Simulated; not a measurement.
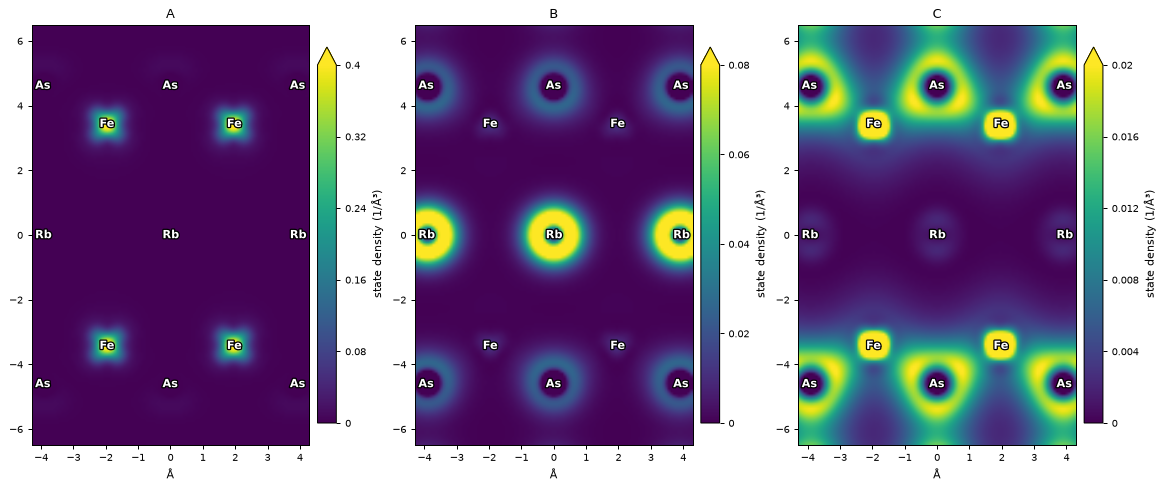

RbCaFe₄As₄: densities of the states in three energy windows, on the (100) plane of the conventional cell.

Space group P4/mmm; computed without spin polarisation. The cell comes from a database of computed structures, not from a measurement.

All numbers below come from DFT PBE, scalar-relativistic, plane waves, PAW.

Core electrons are frozen (PAW), so the fields are smoothed inside the atomic spheres.

```xyz
10
Lattice="3.9391 0.0000 0.0000 0.0000 3.9391 0.0000 0.0000 0.0000 12.2564" Properties=species:S:1:pos:R:3 pbc="T T T"
Rb    1.9695    1.9695    6.1282
Ca    0.0000    0.0000    0.0000
Fe    1.9695    0.0000    9.5599
Fe    0.0000    1.9695    9.5599
Fe    1.9695    0.0000    2.6965
Fe    0.0000    1.9695    2.6965
As    0.0000    0.0000    8.3164
As    0.0000    0.0000    3.9399
As    1.9695    1.9695   10.7401
As    1.9695    1.9695    1.5162
```

The windows, about the Fermi level, are −12.8 to −10.3 eV, −5.5 to −3.7 eV and −0.25 to +0.25 eV. Which panel shows which?

Answer. Panel A: −0.25 to +0.25 eV, the states at the Fermi level, mainly Fe 3d (85 %) and As 4p (15 %).
Panel B: −12.8 to −10.3 eV, a separate group of bands, mainly As 4s (45 %) and Rb 4p (40 %).
Panel C: −5.5 to −3.7 eV, the lower third of the occupied valence band, mainly As 4p (65 %), Fe 3d (20 %) and Fe 4s (10 %).
The characters are Löwdin shares on a minimal set of atomic orbitals.

Of two timed runs behind this (inputs of 10 atoms), the shorter took 45 s of wall time and the longer 82 s, on 2 threads of Arm Neoverse V1. Launch command: `dft run input.yaml --threads 2 --pin off --max-ram 4096MiB --backend cpu --events-out ev --progress --plain --runs-dir out`. The hosts were shared with other jobs. The program was a development build.
